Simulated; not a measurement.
Input of the run:

```yaml
crystal:
  lattice:
    - [3.9998, 0.0, 0.0]
    - [0.0, 3.9998, 0.0]
    - [0.0, 0.0, 4.018]
  atoms:
    - { symbol: Ba, position: [0.0, 0.0, 0.0] }
    - { symbol: Ti, position: [0.5, 0.5, 0.49] }
    - { symbol: O, position: [0.0, 0.5, 0.517] }
    - { symbol: O, position: [0.5, 0.0, 0.517] }
    - { symbol: O, position: [0.5, 0.5, 0.019] }
kpoints:
  mp_grid: { grid: [7, 7, 7] }
  band_path:
    path:
      - [0.0, 0.0, 0.0]
      - [0.0, 0.5, 0.0]
      - [0.5, 0.5, 0.0]
      - [0.0, 0.0, 0.0]
      - [0.0, 0.0, 0.5]
      - [0.0, 0.5, 0.5]
      - [0.5, 0.5, 0.5]
      - [0.0, 0.0, 0.5]
    npoints: 6
scf:
  occupations: { method: fermi_dirac, width: 0.05 }
hamiltonian:
  xc: pbesol
  pseudopotentials: { kind: all_electron, lapw: { basis_error: 0.002 } }
output:
  forces: true
  stress: true
  eigenvalues: true
  fatbands: false
  dos: { projected: true, de: 0.2, e_range: [-10, 6] }
  populations: true
```

System: BaTiO3, space group P4mm, 5 atoms in the cell.

Method: PBEsol, all-electron LAPW, no spin polarisation, no spin-orbit coupling, 7×7×7 k mesh in the self-consistent step, Fermi-Dirac smearing of 0.05 eV.

What does the calculation give for the electronic structure?

There is a gap; over the k points computed it is 1.79 eV. By projected weight, the top eV of the valence band is O almost alone; the bottom eV of the conduction band is Ti (88 %).

The density of states comes from the program's own step for it, whose mesh and broadening can differ from those of the self-consistent step. LDA, GGA and most meta-GGA functionals understate gaps. The cell is at −4 GPa in this functional.

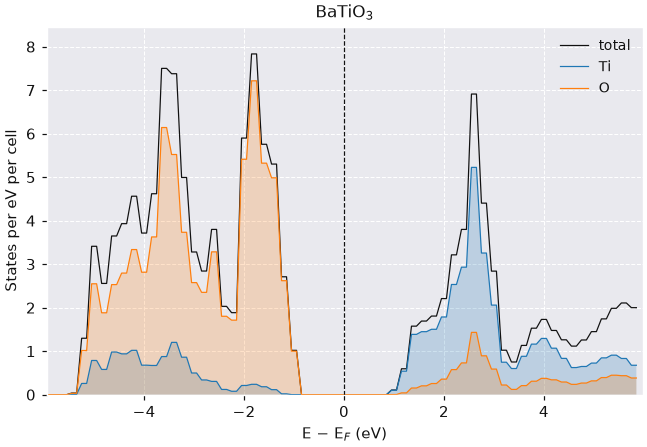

Density of states. Energies are counted from the Fermi level. The partial curves are projected on atomic shells.

Timing: the run behind this (5 atoms in its input) took 29 s of wall time on 4 threads of Intel Xeon Platinum 8259CL (Skylake/Cascade Lake), with a peak memory of 0.64 GiB. Launch command: `dft run input.yaml --threads 4 --pin off --max-ram 12288MiB --backend cpu --events-out ev --progress --plain --runs-dir out`. The host was shared, so the time is rough. The program was a development build.
